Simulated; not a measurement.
# Run report: NiW$_{5}$S$_{10}$, geometry relaxation (part 1 of 2)

System: NiW$_{5}$S$_{10}$ (slab, 16 atoms in the cell).
Method: DFT PBE+D3(BJ), scalar-relativistic, plane waves, PAW.

The structure derives from an entry of the Crystallography Open Database. The run did not end well. The input holds or restrains some coordinates. It belongs to a series of runs on one base structure; here: Ni put at a hollow S-S site. Figures and captions count atoms from 1; the log counts them from 0 in places.

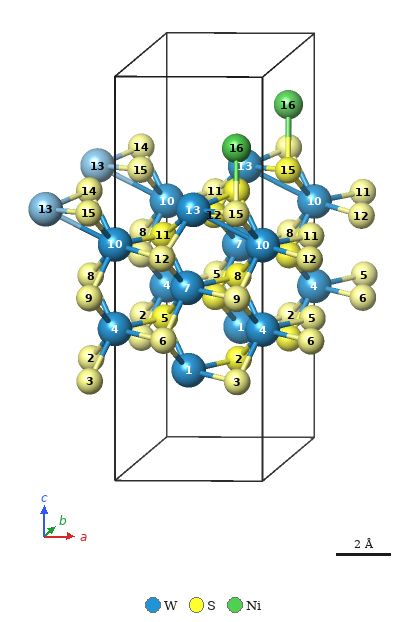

Fig. 1: The input geometry (ball-and-stick view of the cell of the calculation, with the vacuum cut short, seen slightly off an axis; neighbours outside the cell are drawn fainter; atoms are numbered from 1 in the order of the input). An atom can appear more than once, as a periodic image.

Input
```yaml
crystal:
  lattice:
    - [5.4684362407, 0.0, 0.0]
    - [1.8228120802, 6.0393060329, 0.0]
    - [0.0, 0.0, 25.3144062712]
  atoms:
    - { symbol: W, position: [0.5006554632, 0.9980336103, 0.3357771819] }
    - { symbol: S, position: [0.7472223775, 0.2583328676, 0.3357771819] }
    - { symbol: S, position: [0.9208221592, 0.7375335224, 0.3357771819] }
    - { symbol: W, position: [0.0006554632, 0.9980336103, 0.3981369921] }
    - { symbol: S, position: [0.2472223775, 0.2583328676, 0.3981369921] }
    - { symbol: S, position: [0.4208221592, 0.7375335224, 0.3981369921] }
    - { symbol: W, position: [0.4913915574, 0.9979631516, 0.4610017331] }
    - { symbol: S, position: [0.7464272304, 0.2534684477, 0.461943289] }
    - { symbol: S, position: [0.9174544753, 0.7422751025, 0.4619444883] }
    - { symbol: W, position: [0.001473633, 0.9979945561, 0.5264952951] }
    - { symbol: S, position: [0.2369200051, 0.2611458321, 0.5233903867] }
    - { symbol: S, position: [0.4130955266, 0.7328138284, 0.5230833182] }
    - { symbol: W, position: [0.5320762387, 0.9960301178, 0.5797751629] }
    - { symbol: S, position: [0.7347087505, 0.2606124411, 0.5908499963] }
    - { symbol: S, position: [0.9149471463, 0.73531909, 0.5913529343] }
    - { symbol: Ni, position: [0.8248279484, 0.9979657656, 0.6735195859], spin: 2.0 }
basis:
  ecutwfc: 420
kpoints:
  mp_grid: { grid: [5, 5, 1] }
hamiltonian:
  xc: pbe
  dispersion: d3bj
scf:
  occupations: { method: gaussian, width: 0.05 }
output:
  forces: true
  eigenvalues: true
  populations: true
  write_density: true
  write_potential: true
  elf: true
  volumetric_format: npy
magnetization:
  spin_polarized: true
relax:
  adjacent_minimum: "off"
  f_tol: 0.03
  max_steps: 70
  constraints: [{ sites: [0, 1, 2, 3, 4, 5] }]
efield:
  axis: 3
  dipole_correction: true
  ramp_width: 0.04
```

Machine: 2 threads of Arm Neoverse V2, 24 GiB of memory available, shared host.

Launch command:
```bash
dft run input.yaml --threads 2 --pin off --max-ram 5120MiB --backend cpu --events-out ev --progress --plain --runs-dir out
```

The program's output
```
Engine: dft, aarch64-unknown-linux-gnu
Pseudopotentials: kind: paw
Pseudopotential: W, paw, valence charge 14, recommended cutoff 420 eV (normal), W.paw
Pseudopotential: S, paw, valence charge 6, recommended cutoff 420 eV (normal), S.paw
Pseudopotential: Ni, paw, valence charge 18, recommended cutoff 420 eV (normal), Ni.paw
Functional definition: PBE
  parameter kappa = 0.804
  parameter beta = 0.06672455060314922
  exchange = pbe_x(kappa = kappa, mu = beta*pi^2/3)
  correlation = pbe_c(beta = beta)
Crystal: 16 atoms, lattice volume = 836.022 Å³
Basis set: ecut = 420 eV, 16371 PW (Γ), exchange–correlation on 80×90×360 points (8 copies of the dense FFT grid, shifted against one another)
Bands: 91, of which v1, the nominal top of the filled ones, is band 74 counted from 1 (73 counted from 0)
Symmetry: 1 space group operations
k-points: 13 of 25 (time reversal used)
Non-local potential: W, projectors of the file, l = 0: 3, l = 1: 2, l = 2: 2, l = 3: 1
Non-local potential: S, projectors of the file, l = 0: 2, l = 1: 2, l = 2: 2
Non-local potential: Ni, projectors of the file, l = 0: 3, l = 1: 2, l = 2: 3, l = 3: 1
PAW form: soft (Blöchl's): semilocal exchange-correlation on the pseudo side does not see the compensation charge
PAW one-centre angular grid: W, 590 points (default); XC on 64 Gauss nodes
PAW one-centre angular grid: S, 110 points (default); XC on 64 Gauss nodes
PAW one-centre angular grid: Ni, 590 points (default); XC on 64 Gauss nodes
Initial density: superposition of atomic densities (neutral atoms: chi_scale 0, normalization atom)
Starting moments: Σ|m| = 2 μB on 1 of 16 sites
Initial wavefunctions: pseudopotential atomic-orbital guess
Functional: x = pbe(κ = 0.804, μ = 0.2195149727645171), c = pbe(β = 0.06672455060314922)
SCF iter   1: F=—  HF=-66793.026935 eV  |F-HF|=—  |Δ(HF+E_count)|=         —  Δρ=2.30e-2 (↑1.64e-2 ↓2.30e-2)  dr2=2.15e1  dr2_m=6.29e-1  M=1.199 μB ∫|m|=1.814 μB  β_m=0.75  ethr=3.10e-3  p=-0.000 e·Å  D=-7.90e-7 V/Å  ΔV_dip=0.00 eV  dr2_dipole=5.75e-2  V_vac-E_F(+/−)=5.52/5.52 eV  ⟨swp⟩=8.6  Hψ=11289  notcnv=0
Mixer restart at iter 1: flushing history
efield: sawtooth ramp at fractional position 0.9846 (placed from the atoms, in the widest stretch of the axis that holds none; the zero of the levels goes with the place), width 0.0400; the density the first Hamiltonian is built on has a dipole p = -0.000 e·Å; the dipole correction subtracts the counter field D = -7.90e-7 V/Å, which shifts the + side's vacuum level by +0.00 eV against the − side's; the planar-averaged density in the ramp window peaks in size at 1.9e-6 e/Å³
preconditioner: auto → LDOS  [metal: Δε(μ)=0.002 eV  Ē_g=7.608 eV  σ=0.050 eV  W_gap=0.03  n_scr=112 (ndim 8)  ℏωp=12.8 eV  f_vac=0.575  D(μ)=9.80/eV (n_scr^D=52)]
spin=Collinear: LDOS preconditioning applied to the charge; magnetization (m = ρ↑ − ρ↓) channel mixes plain (no charge-response kernel on spin).
SCF iter   2: F=—  HF=-66791.124078 eV  |F-HF|=—  |Δ(HF+E_count)|=    1.90e0  Δρ=1.56e-2 (↑1.41e-2 ↓1.56e-2)  dr2=3.16e1  dr2_m=1.24e-1  M=1.018 μB ∫|m|=1.973 μB  β_m=0.29  ethr=3.10e-3  p=-0.090 e·Å  D=-1.96e-2 V/Å  ΔV_dip=0.50 eV  dr2_dipole=1.04e1  V_vac-E_F(+/−)=4.97/4.47 eV  ⟨swp⟩=3.0  Hψ=4770  notcnv=0  defer=260
density mixer auto → msr1: a metal under ldos (density of states about μ 1.18 of a free-electron gas's, 112 screened modes)
SCF iter   3: F=—  HF=-66790.000951 eV  |F-HF|=—  |Δ(HF+E_count)|=    1.12e0  Δρ=9.23e-3 (↑8.11e-3 ↓9.23e-3)  dr2=1.86e0  dr2_m=1.73e-1  M=1.334 μB ∫|m|=1.841 μB  β_m=0.43  ethr=3.10e-3  p=0.095 e·Å  D=2.06e-2 V/Å  ΔV_dip=-0.52 eV  dr2_dipole=1.08e-1  V_vac-E_F(+/−)=4.28/4.80 eV  ⟨swp⟩=3.0  Hψ=3027  notcnv=0  defer=259
SCF iter   4: F=—  HF=-66790.163975 eV  |F-HF|=—  |Δ(HF+E_count)|=   1.63e-1  Δρ=6.29e-3 (↑4.00e-3 ↓6.29e-3)  dr2=4.46e-1  dr2_m=1.38e-1  M=1.287 μB ∫|m|=1.748 μB  β_m=0.56  ethr=1.25e-3  p=0.150 e·Å  D=3.24e-2 V/Å  ΔV_dip=-0.82 eV  dr2_dipole=1.56e-2  V_vac-E_F(+/−)=3.70/4.52 eV  ⟨swp⟩=2.2  Hψ=3648  notcnv=0  defer=254
SCF iter   5: F=—  HF=-66790.422893 eV  |F-HF|=—  |Δ(HF+E_count)|=   2.59e-1  Δρ=4.22e-3 (↑3.48e-3 ↓4.22e-3)  dr2=5.09e-1  dr2_m=7.62e-2  M=1.230 μB ∫|m|=1.689 μB  β_m=0.60  ethr=3.01e-4  p=0.146 e·Å  D=3.16e-2 V/Å  ΔV_dip=-0.80 eV  dr2_dipole=2.01e-3  V_vac-E_F(+/−)=3.63/4.43 eV  ⟨swp⟩=2.4  Hψ=3695  notcnv=0  defer=256
SCF iter   6: F=—  HF=-66790.485908 eV  |F-HF|=—  |Δ(HF+E_count)|=   6.30e-2  Δρ=2.61e-3 (↑2.61e-3 ↓1.85e-3)  dr2=1.01e-1  dr2_m=2.74e-2  M=1.196 μB ∫|m|=1.606 μB  β_m=0.62  ethr=3.01e-4  p=0.166 e·Å  D=3.60e-2 V/Å  ΔV_dip=-0.91 eV  dr2_dipole=6.47e-3  V_vac-E_F(+/−)=3.57/4.48 eV  ⟨swp⟩=2.2  Hψ=3559  notcnv=0  defer=256
SCF iter   7: F=—  HF=-66790.497952 eV  |F-HF|=—  |Δ(HF+E_count)|=         —  Δρ=3.12e-3 (↑1.11e-3 ↓3.12e-3)  dr2=8.98e-2  dr2_m=3.03e-2  M=1.134 μB ∫|m|=1.478 μB  β_m=0.62  ethr=6.83e-5  p=0.151 e·Å  D=3.27e-2 V/Å  ΔV_dip=-0.83 eV  dr2_dipole=2.26e-2  V_vac-E_F(+/−)=3.64/4.46 eV  ⟨swp⟩=2.1  Hψ=3785  notcnv=0  defer=254
SCF iter   8: F=—  HF=-66790.500220 eV  |F-HF|=—  |Δ(HF+E_count)|=   2.27e-3  Δρ=9.81e-4 (↑5.38e-4 ↓9.81e-4)  dr2=4.96e-2  dr2_m=1.52e-3  M=1.126 μB ∫|m|=1.441 μB  β_m=0.63  ethr=6.07e-5  p=0.146 e·Å  D=3.17e-2 V/Å  ΔV_dip=-0.80 eV  dr2_dipole=1.57e-2  V_vac-E_F(+/−)=3.65/4.45 eV  ⟨swp⟩=2.0  Hψ=2844  notcnv=0  defer=254
SCF iter   9: F=—  HF=-66790.500172 eV  |F-HF|=—  |Δ(HF+E_count)|=   4.80e-5  Δρ=4.27e-4 (↑3.19e-4 ↓4.27e-4)  dr2=1.13e-2  dr2_m=2.92e-4  M=1.129 μB ∫|m|=1.428 μB  β_m=0.60  ethr=3.35e-5  p=0.141 e·Å  D=3.04e-2 V/Å  ΔV_dip=-0.77 eV  dr2_dipole=3.23e-3  V_vac-E_F(+/−)=3.68/4.45 eV  ⟨swp⟩=1.0  Hψ=2633  notcnv=0  defer=254
SCF iter  10: F=—  HF=-66790.500238 eV  |F-HF|=—  |Δ(HF+E_count)|=   6.57e-5  Δρ=2.28e-4 (↑2.04e-4 ↓2.28e-4)  dr2=2.97e-3  dr2_m=1.51e-4  M=1.133 μB ∫|m|=1.426 μB  β_m=0.69  ethr=7.64e-6  p=0.139 e·Å  D=3.01e-2 V/Å  ΔV_dip=-0.76 eV  dr2_dipole=8.36e-4  V_vac-E_F(+/−)=3.69/4.45 eV  ⟨swp⟩=2.3  Hψ=3383  notcnv=0  defer=254
SCF iter  11: F=—  HF=-66790.501074 eV  |F-HF|=—  |Δ(HF+E_count)|=   8.36e-4  Δρ=1.40e-4 (↑1.07e-4 ↓1.40e-4)  dr2=7.85e-4  dr2_m=3.98e-5  M=1.134 μB ∫|m|=1.422 μB  β_m=0.60  ethr=2.01e-6  p=0.138 e·Å  D=2.99e-2 V/Å  ΔV_dip=-0.76 eV  dr2_dipole=2.34e-5  V_vac-E_F(+/−)=3.69/4.44 eV  ⟨swp⟩=2.1  Hψ=3255  notcnv=0  defer=254
SCF iter  12: F=—  HF=-66790.501066 eV  |F-HF|=—  |Δ(HF+E_count)|=   7.87e-6  Δρ=8.13e-5 (↑5.62e-5 ↓8.13e-5)  dr2=6.65e-5  dr2_m=2.47e-5  M=1.133 μB ∫|m|=1.421 μB  β_m=0.71  ethr=5.30e-7  p=0.139 e·Å  D=3.01e-2 V/Å  ΔV_dip=-0.76 eV  dr2_dipole=1.17e-7  V_vac-E_F(+/−)=3.68/4.44 eV  ⟨swp⟩=2.0  Hψ=3364  notcnv=0  defer=254
SCF iter  13: F=—  HF=-66790.501178 eV  |F-HF|=—  |Δ(HF+E_count)|=   1.11e-4  Δρ=5.25e-5 (↑3.65e-5 ↓5.25e-5)  dr2=2.50e-5  dr2_m=1.20e-5  M=1.133 μB ∫|m|=1.420 μB  β_m=0.76  ethr=4.49e-8  p=0.140 e·Å  D=3.02e-2 V/Å  ΔV_dip=-0.76 eV  dr2_dipole=7.59e-8  V_vac-E_F(+/−)=3.68/4.45 eV  ⟨swp⟩=2.1  Hψ=4016  notcnv=0  defer=254
SCF iter  14: F=—  HF=-66790.501207 eV  |F-HF|=—  |Δ(HF+E_count)|=   2.95e-5  Δρ=2.69e-5 (↑2.04e-5 ↓2.69e-5)  dr2=3.31e-5  dr2_m=1.96e-6  M=1.132 μB ∫|m|=1.420 μB  β_m=0.65  ethr=1.69e-8  p=0.140 e·Å  D=3.03e-2 V/Å  ΔV_dip=-0.77 eV  dr2_dipole=6.64e-7  V_vac-E_F(+/−)=3.68/4.45 eV  ⟨swp⟩=2.5  Hψ=4290  notcnv=0  defer=254
SCF iter  15: F=—  HF=-66790.501206 eV  |F-HF|=—  |Δ(HF+E_count)|=   9.79e-7  Δρ=1.67e-5 (↑9.07e-6 ↓1.67e-5)  dr2=5.16e-6  dr2_m=8.53e-7  M=1.132 μB ∫|m|=1.421 μB  β_m=0.71  ethr=1.69e-8  p=0.140 e·Å  D=3.04e-2 V/Å  ΔV_dip=-0.77 eV  dr2_dipole=8.65e-7  V_vac-E_F(+/−)=3.68/4.45 eV  ⟨swp⟩=2.0  Hψ=3406  notcnv=0  defer=254
SCF iter  16: F=—  HF=-66790.501209 eV  |F-HF|=—  |Δ(HF+E_count)|=   2.95e-6  Δρ=3.51e-5 (↑6.34e-6 ↓3.51e-5)  dr2=1.57e-5  dr2_m=2.63e-6  M=1.132 μB ∫|m|=1.422 μB  β_m=0.86  ethr=3.49e-9  p=0.141 e·Å  D=3.04e-2 V/Å  ΔV_dip=-0.77 eV  dr2_dipole=3.69e-6  V_vac-E_F(+/−)=3.68/4.45 eV  ⟨swp⟩=20.8  Hψ=23366  notcnv=0
SCF iter  17: F=-66790.501208 eV  HF=-66790.501210 eV  |F-HF|=1.59e-6  |Δ(HF+E_count)|=   8.40e-7  Δρ=7.86e-6 (↑5.88e-6 ↓7.86e-6)  dr2=2.13e-6  dr2_m=2.03e-7  M=1.132 μB ∫|m|=1.422 μB  ethr=3.49e-9  p=0.141 e·Å  D=3.04e-2 V/Å  ΔV_dip=-0.77 eV  dr2_dipole=2.69e-8  V_vac-E_F(+/−)=3.68/4.45 eV  ⟨swp⟩=12.0  Hψ=19874  notcnv=0
SCF 1 converged in 17 iterations: F = -66790.501208 eV  dr2 = 2.13e-6
  greatest PAW one-centre occupation: 1.002 electrons in one spin orbital (limit 2), on the Ni atom at site 15 (counted from 0), in its partial waves of l = 1
relax step   1: F+E_penalty+E_count = -66790.50120834 eV  Δ(F+E_penalty+E_count) = +0.000e0 eV  max|allowed force component| = 2.875e0 eV/Å  Δτ_max = 0.0000 Å  (17 SCF iters, dr2 threshold 2.25e-5 eV, accepted)
Initial density: handed on by an earlier stage of this run
Starting moments: Σ|m| = 2 μB on 1 of 16 sites; this step starts from the density that it was given
Initial wavefunctions: those handed on with the density
iter 1 solved again at ethr=3.62e-4 eV; its pass at ethr=3.10e-3 eV (dr2=5.35e-1 eV) is discarded
SCF iter   1: F=—  HF=-66790.714800 eV  |F-HF|=—  |Δ(HF+E_count)|=         —  Δρ=1.56e-2 (↑7.82e-3 ↓1.56e-2)  dr2=5.41e-1  dr2_m=9.62e-1  M=0.945 μB ∫|m|=1.232 μB  β_m=1.00  ethr=3.62e-4  p=0.141 e·Å  D=3.04e-2 V/Å  ΔV_dip=-0.77 eV  dr2_dipole=1.39e-2  V_vac-E_F(+/−)=3.62/4.39 eV  ⟨swp⟩=1.4  Hψ=9222  notcnv=0  defer=197
efield: sawtooth ramp at fractional position 0.9846 (handed on by an earlier solve), width 0.0400; the density the first Hamiltonian is built on has a dipole p = 0.141 e·Å; the dipole correction subtracts the counter field D = 3.04e-2 V/Å, which shifts the + side's vacuum level by -0.77 eV against the − side's; the planar-averaged density in the ramp window peaks in size at 1.2e-6 e/Å³
preconditioner: auto → LDOS  [metal: Δε(μ)=0.005 eV  Ē_g=7.084 eV  σ=0.050 eV  W_gap=0.06  n_scr=112 (ndim 8)  ℏωp=12.8 eV  f_vac=0.591  D(μ)=9.86/eV (n_scr^D=52)]
spin=Collinear: LDOS preconditioning applied to the charge; magnetization (m = ρ↑ − ρ↓) channel mixes plain (no charge-response kernel on spin).
SCF iter   2: F=—  HF=-66791.232119 eV  |F-HF|=—  |Δ(HF+E_count)|=   5.17e-1  Δρ=3.22e-3 (↑3.00e-3 ↓3.22e-3)  dr2=1.66e-1  dr2_m=1.35e-3  M=0.974 μB ∫|m|=1.266 μB  β_m=0.31  ethr=3.62e-4  p=0.152 e·Å  D=3.28e-2 V/Å  ΔV_dip=-0.83 eV  dr2_dipole=3.51e-3  V_vac-E_F(+/−)=3.58/4.41 eV  ⟨swp⟩=3.0  Hψ=4532  notcnv=0  defer=249
density mixer auto → msr1: a metal under ldos (density of states about μ 1.05 of a free-electron gas's, 112 screened modes)
SCF iter   3: F=—  HF=-66791.209421 eV  |F-HF|=—  |Δ(HF+E_count)|=   2.27e-2  Δρ=2.36e-3 (↑2.36e-3 ↓1.43e-3)  dr2=4.63e-2  dr2_m=5.20e-3  M=0.977 μB ∫|m|=1.264 μB  β_m=0.52  ethr=1.12e-4  p=0.157 e·Å  D=3.39e-2 V/Å  ΔV_dip=-0.86 eV  dr2_dipole=3.50e-4  V_vac-E_F(+/−)=3.56/4.42 eV  ⟨swp⟩=2.0  Hψ=4302  notcnv=0  defer=270
SCF iter   4: F=—  HF=-66791.219922 eV  |F-HF|=—  |Δ(HF+E_count)|=   1.05e-2  Δρ=6.74e-4 (↑5.97e-4 ↓6.74e-4)  dr2=1.80e-3  dr2_m=2.29e-3  M=0.956 μB ∫|m|=1.239 μB  β_m=0.76  ethr=3.13e-5  p=0.157 e·Å  D=3.40e-2 V/Å  ΔV_dip=-0.86 eV  dr2_dipole=4.91e-4  V_vac-E_F(+/−)=3.57/4.43 eV  ⟨swp⟩=2.0  Hψ=4452  notcnv=0  defer=270
SCF iter   5: F=—  HF=-66791.223688 eV  |F-HF|=—  |Δ(HF+E_count)|=   3.77e-3  Δρ=3.60e-4 (↑3.60e-4 ↓2.02e-4)  dr2=1.71e-3  dr2_m=1.71e-4  M=0.936 μB ∫|m|=1.225 μB  β_m=0.78  ethr=1.22e-6  p=0.153 e·Å  D=3.31e-2 V/Å  ΔV_dip=-0.84 eV  dr2_dipole=2.16e-6  V_vac-E_F(+/−)=3.58/4.42 eV  ⟨swp⟩=2.7  Hψ=4598  notcnv=0  defer=270
SCF iter   6: F=—  HF=-66791.223645 eV  |F-HF|=—  |Δ(HF+E_count)|=   4.35e-5  Δρ=2.07e-4 (↑1.20e-4 ↓2.07e-4)  dr2=1.07e-3  dr2_m=5.50e-5  M=0.915 μB ∫|m|=1.208 μB  β_m=0.70  ethr=1.15e-6  p=0.151 e·Å  D=3.26e-2 V/Å  ΔV_dip=-0.83 eV  dr2_dipole=1.36e-5  V_vac-E_F(+/−)=3.60/4.42 eV  ⟨swp⟩=2.0  Hψ=4427  notcnv=0  defer=270
SCF iter   7: F=—  HF=-66791.223517 eV  |F-HF|=—  |Δ(HF+E_count)|=   1.28e-4  Δρ=1.02e-4 (↑5.54e-5 ↓1.02e-4)  dr2=1.45e-4  dr2_m=2.47e-5  M=0.912 μB ∫|m|=1.207 μB  β_m=0.80  ethr=7.20e-7  p=0.150 e·Å  D=3.26e-2 V/Å  ΔV_dip=-0.82 eV  dr2_dipole=1.27e-5  V_vac-E_F(+/−)=3.60/4.42 eV  ⟨swp⟩=2.1  Hψ=3233  notcnv=0  defer=269
SCF iter   8: F=—  HF=-66791.223528 eV  |F-HF|=—  |Δ(HF+E_count)|=   1.04e-5  Δρ=5.13e-5 (↑5.13e-5 ↓4.37e-5)  dr2=7.66e-5  dr2_m=6.97e-6  M=0.909 μB ∫|m|=1.205 μB  β_m=0.77  ethr=9.81e-8  p=0.151 e·Å  D=3.26e-2 V/Å  ΔV_dip=-0.83 eV  dr2_dipole=2.21e-7  V_vac-E_F(+/−)=3.60/4.42 eV  ⟨swp⟩=2.0  Hψ=4298  notcnv=0  defer=269
SCF iter   9: F=—  HF=-66791.223539 eV  |F-HF|=—  |Δ(HF+E_count)|=   1.09e-5  Δρ=4.47e-5 (↑2.67e-5 ↓4.47e-5)  dr2=2.20e-5  dr2_m=6.45e-6  M=0.902 μB ∫|m|=1.201 μB  β_m=0.76  ethr=5.17e-8  p=0.151 e·Å  D=3.26e-2 V/Å  ΔV_dip=-0.83 eV  dr2_dipole=2.19e-6  V_vac-E_F(+/−)=3.60/4.42 eV  ⟨swp⟩=2.0  Hψ=3304  notcnv=0  defer=269
SCF iter  10: F=—  HF=-66791.223553 eV  |F-HF|=—  |Δ(HF+E_count)|=   1.41e-5  Δρ=1.17e-4 (↑3.14e-5 ↓1.17e-4)  dr2=1.07e-4  dr2_m=3.36e-5  M=0.891 μB ∫|m|=1.192 μB  β_m=0.75  ethr=1.48e-8  p=0.151 e·Å  D=3.26e-2 V/Å  ΔV_dip=-0.83 eV  dr2_dipole=3.26e-6  V_vac-E_F(+/−)=3.60/4.42 eV  ⟨swp⟩=2.0  Hψ=4299  notcnv=0  defer=269
iter 11 did not close the SCF: its close was put off for a magnetic moment that had not settled (scf_convergence_deferred on its scf_iter line)
SCF iter  11: F=-66791.223550 eV  HF=-66791.223554 eV  |F-HF|=3.59e-6  |Δ(HF+E_count)|=   1.06e-6  Δρ=3.87e-5 (↑1.78e-5 ↓3.87e-5)  dr2=9.38e-6  dr2_m=5.23e-6  M=0.887 μB ∫|m|=1.191 μB  β_m=0.80  ethr=1.48e-8  p=0.151 e·Å  D=3.27e-2 V/Å  ΔV_dip=-0.83 eV  dr2_dipole=1.44e-7  V_vac-E_F(+/−)=3.59/4.42 eV  ⟨swp⟩=19.3  Hψ=24760  notcnv=0
SCF iter  12: F=-66791.223557 eV  HF=-66791.223555 eV  |F-HF|=1.43e-6  |Δ(HF+E_count)|=   1.44e-6  Δρ=1.00e-5 (↑7.95e-6 ↓1.00e-5)  dr2=2.25e-6  dr2_m=4.19e-7  M=0.883 μB ∫|m|=1.189 μB  ethr=6.34e-9  p=0.151 e·Å  D=3.27e-2 V/Å  ΔV_dip=-0.83 eV  dr2_dipole=1.14e-7  V_vac-E_F(+/−)=3.59/4.42 eV  ⟨swp⟩=10.9  Hψ=20899  notcnv=0
SCF 2 converged in 12 iterations: F = -66791.223557 eV  dr2 = 2.25e-6
relax step   2: F+E_penalty+E_count = -66791.22355657 eV  Δ(F+E_penalty+E_count) = -7.223e-1 eV  max|allowed force component| = 2.773e0 eV/Å  Δτ_max = 0.1948 Å  (12 SCF iters, dr2 threshold 1.00e-4 eV, accepted)
iter 1 solved again at ethr=3.97e-4 eV; its pass at ethr=3.10e-3 eV (dr2=5.88e-1 eV) is discarded
```

Run time: the PBE+D3(BJ) relaxation behind this (16 atoms in its input) was stopped at its time limit after 9.6 min of wall time on 2 threads of Arm Neoverse V2. The machine was shared, and the program was a development build.
